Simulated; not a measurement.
**Ti3Al: 6 runs along one coordinate**

System: Ti3Al (4 atoms in the cell).
Method: DFT PBEsol, scalar-relativistic, plane waves, PAW, no spin polarisation.

The 6 runs differ only in the geometry, by a shift of atoms along one path in a fixed cell. The shift s is measured from run 4: Al4 moves along the Cartesian direction (0.00, 1.00, 0.00). The structure derives from a Materials Project entry.

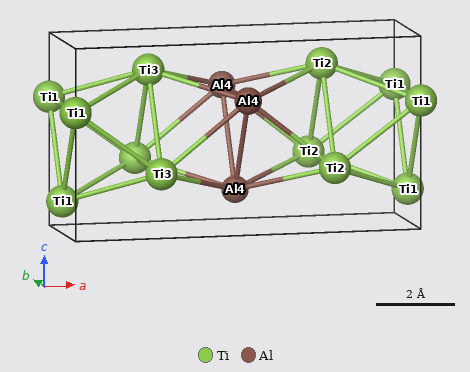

Figure 1. The structure of run 4 (ball-and-stick view of the cell 2 times as large as that of the calculation, set on its symmetry axes, seen slightly off an axis; atoms are numbered from 1 in the order of the input). An atom can appear more than once, as a periodic image.

## Input of run 4
```yaml
crystal:
  lattice:
    - [2.8957824532, 0.0, 0.0]
    - [-1.4478912266, 2.5078211683, 0.0]
    - [0.0, 0.0, 9.1393541757]
  atoms:
    - { symbol: Ti, position: [0.6666666667, 0.3333333333, 0.0] }
    - { symbol: Ti, position: [0.3333333333, 0.6666666667, 0.7511761438] }
    - { symbol: Ti, position: [0.3333333333, 0.6666666667, 0.2488238562] }
    - { symbol: Al, position: [0.6965731054, 0.3931462107, 0.5] }
basis:
  ecutwfc: 420
kpoints:
  mp_grid: { grid: [18, 18, 6] }
hamiltonian:
  xc: pbesol
scf:
  occupations: { method: gaussian, width: 0.15 }
output:
  forces: true
  stress: true
  eigenvalues: true
```

Command:
```bash
dft run input.yaml --threads 1 --pin off --max-ram 2560MiB --backend cpu --events-out ev --progress --plain --runs-dir out
```

Run 5 differs from it as follows:
```diff
-    - { symbol: Al, position: [0.6965731054, 0.3931462107, 0.5] }
+    - { symbol: Al, position: [0.7115263247, 0.4230526494, 0.5] }
```

## Results, with one run withheld

| run | shift s of Al4 (Å) | free energy per atom, from the lowest run given (meV) | pressure (GPa) | force along the path (eV/Å) |
| --- | --- | --- | --- | --- |
| 1 | −0.4500 | 27.96 | 0.43 | 0.837 |
| 2 | −0.2250 | 0.18 | 0.03 | 0.177 |
| 3 | −0.0750 | 0.00 | 0.03 | −0.147 |
| 4 | 0.0000 | 3.90 | 0.08 | −0.263 |
| 5 | 0.0750 | ? | ? | ? |
| 6 | 0.1500 | 16.62 | 0.26 | −0.394 |

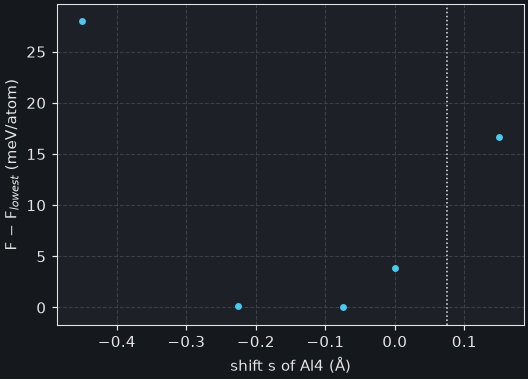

Figure 2. Free energy per atom of the runs given; the dotted line marks run 5.

Fit the runs given and predict run 5.

A cubic polynomial in the coordinate, fitted to the 5 runs given, misses them by at most 0.04 meV per atom. With x = s + 0.1200, it reads F = −1.1362 + 15.534 x + 243.78 x² − 213.62 x³ (meV per atom). At run 5 it gives 9.58 meV per atom, and the run itself gives 9.65. The slope of the fit gives a force −dF/ds of −0.345 eV/Å along the path (summed over the atoms that move), and the printed forces give −0.345 eV/Å. The fit has its minimum at s = −0.1506 Å.

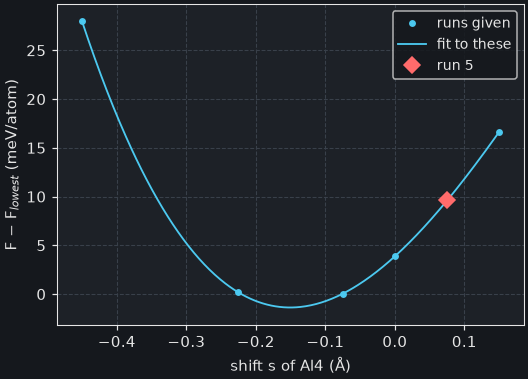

Figure 3. The fit and the withheld run.

## Output, shortened to warnings, some set-up lines, iterations and results (run 5)
```
Basis set: ecut = 420 eV, 1267 PW (Γ), exchange–correlation on 40×40×128 points (8 copies of the dense FFT grid, shifted against one another)
Symmetry: 4 space group operations
k-points: 364 of 1944 (time reversal used)
Initial density: superposition of atomic densities (neutral atoms: chi_scale 0, normalization atom), corrected by the library's trained network
[...]
SCF iter   1: F=—  HF=-7946.742172 eV  |F-HF|=—  |Δ(HF+E_count)|=         —  Δρ=8.78e-3  dr2=6.81e-2  ethr=1.77e-3  ⟨swp⟩=4.9  Hψ=36293  notcnv=0
SCF iter   2: F=—  HF=-7946.731543 eV  |F-HF|=—  |Δ(HF+E_count)|=   1.06e-2  Δρ=4.71e-3  dr2=3.24e-2  ethr=1.75e-4  ⟨swp⟩=1.1  Hψ=11675  notcnv=0
SCF iter   3: F=—  HF=-7946.728534 eV  |F-HF|=—  |Δ(HF+E_count)|=   3.01e-3  Δρ=1.04e-3  dr2=5.31e-3  ethr=8.31e-5  ⟨swp⟩=2.0  Hψ=10274  notcnv=0
SCF iter   4: F=—  HF=-7946.728424 eV  |F-HF|=—  |Δ(HF+E_count)|=   1.10e-4  Δρ=7.14e-4  dr2=4.66e-3  ethr=1.36e-5  ⟨swp⟩=2.0  Hψ=11001  notcnv=0
SCF iter   5: F=—  HF=-7946.728175 eV  |F-HF|=—  |Δ(HF+E_count)|=   2.49e-4  Δρ=3.74e-4  dr2=6.42e-4  ethr=1.19e-5  ⟨swp⟩=1.2  Hψ=8813  notcnv=0
SCF iter   6: F=—  HF=-7946.728139 eV  |F-HF|=—  |Δ(HF+E_count)|=   3.61e-5  Δρ=1.02e-4  dr2=4.08e-5  ethr=1.64e-6  ⟨swp⟩=1.0  Hψ=8714  notcnv=0
SCF iter   7: F=—  HF=-7946.728079 eV  |F-HF|=—  |Δ(HF+E_count)|=   6.00e-5  Δρ=2.16e-5  dr2=8.40e-7  ethr=1.05e-7  ⟨swp⟩=1.0  Hψ=8738  notcnv=0  defer=23
SCF iter   8: F=-7946.728079 eV  HF=-7946.728079 eV  |F-HF|=3.11e-8  |Δ(HF+E_count)|=   2.34e-8  Δρ=3.63e-6  dr2=3.48e-8  ethr=2.56e-10  ⟨swp⟩=3.2  Hψ=29279  notcnv=0
SCF 1 converged in 8 iterations: F = -7946.728079 eV  dr2 = 3.48e-8
SCF converged after 8 iterations
Free energy (F): -7946.728079 eV
Harris-Foulkes:  -7946.728079 eV  (|F-HF|=3.11e-8)
Internal energy: -7946.685459 eV  (E = F + TS)
E sigma→0 (E₀):  -7946.706769 eV
Entropy (-TS):   -0.042620 eV (-10.655 meV/atom)
Fermi energy:    12.142277 eV
--- Per-component energies (eV) ---
  E_band       = -482.656019
  E_kinetic    = 841.595603
  E_local      = -3496.397798  (includes V_loc(G=0)·N_el)
  E_nonlocal   = 38.423306
  E_hartree    = 1521.808022
  E_xc         = -330.327826
  E_vxc        = -394.745558  (∫ρ·V_xc dr)
  E_paw        = -3522.308752  (= ΣΔE_a)
  E_vpaw       = -515.151209  (= ΣTr[D̂ρ^β])
  E_aug_tail   = 0.000321  (compensation charges beyond the density's cutoff)
  E_ewald      = -2999.915627
  E_core_change = 0.437292  (= ΣΔE_core)
  E_smearing   = -0.042620  (= −TS)
  E_closure    = 0.000000  (closes the sum)
  Σ components = -7946.728079   (vs F -7946.728079, Δ=0.00e0)
--- Forces (eV/Å), atoms counted from 1 ---
  atom   1  Ti     0.00000000    -0.00159374    -0.00000000
  atom   2  Ti     0.00000000     0.17328303     0.04904914
  atom   3  Ti     0.00000000     0.17328303    -0.04904914
  atom   4  Al     0.00000000    -0.34496991    -0.00000000
  max |Σ_I F_I| component: 2.41e-6 eV/Å
--- Stress (GPa, compression-positive) ---
        1.533316      -0.000000       0.000000
       -0.000000      -1.676152      -0.000000
        0.000000      -0.000000       0.624639
  P = ⅓ Tr σ = 0.1606 GPa (1.606 kbar)
```

Cost: 6 timed runs behind this (PBEsol single point; inputs of 4 atoms) took 27 to 36 s of wall time each (median 32 s), on one thread of Intel Xeon Platinum 8488C (Sapphire Rapids). The hosts were shared, and the program was a development build.
